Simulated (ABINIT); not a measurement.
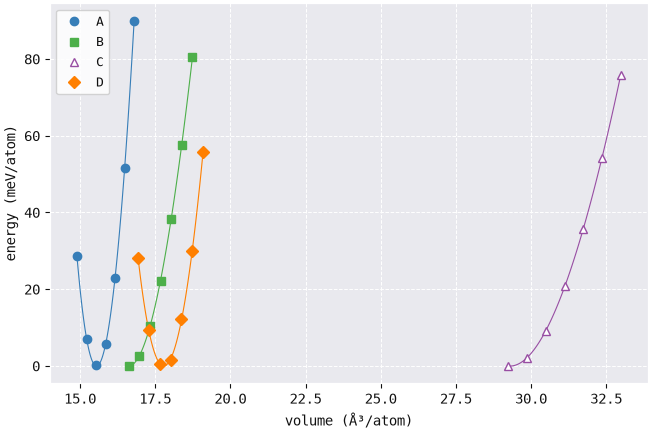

Plotted: energy against volume, with one curve for each element, for Bi, Ta, Ti and W (all in space group Im-3m (No. 229)). The labels are replaced by letters.

Calculation (ABINIT 10.8.3): plane-wave DFT, no spin polarisation; energies at scaled volumes of the given cell, shape and fractions fixed, counted from the fit's minimum, third-order Birch-Murnaghan fit. Level: BP86 with D4.

occupations Fermi–Dirac; smearing width 0.05 eV; potentials JTH PAW PBE v2.0.

Q: Which letter stands for which compound?

A: A: W; B: Ti; C: Bi; D: Ta.

Keep in mind: the fit and the printed pressures may not fully agree, or the minimum may lie near the end of the range (Ti, Bi); pressures at fixed basis lie under the slope of the energies; spin-orbit coupling left out, heavy elements (Bi); the cutoff is too low for a sound stress, which is left out (W, Bi).

Run times: 4 timed runs behind this (BP86+D4 equation of state) needed 70 to 84 s of wall time each, on one thread of Arm Neoverse V1 or Intel Xeon at 2.7 GHz. The hosts were shared with other jobs, which can slow a run.
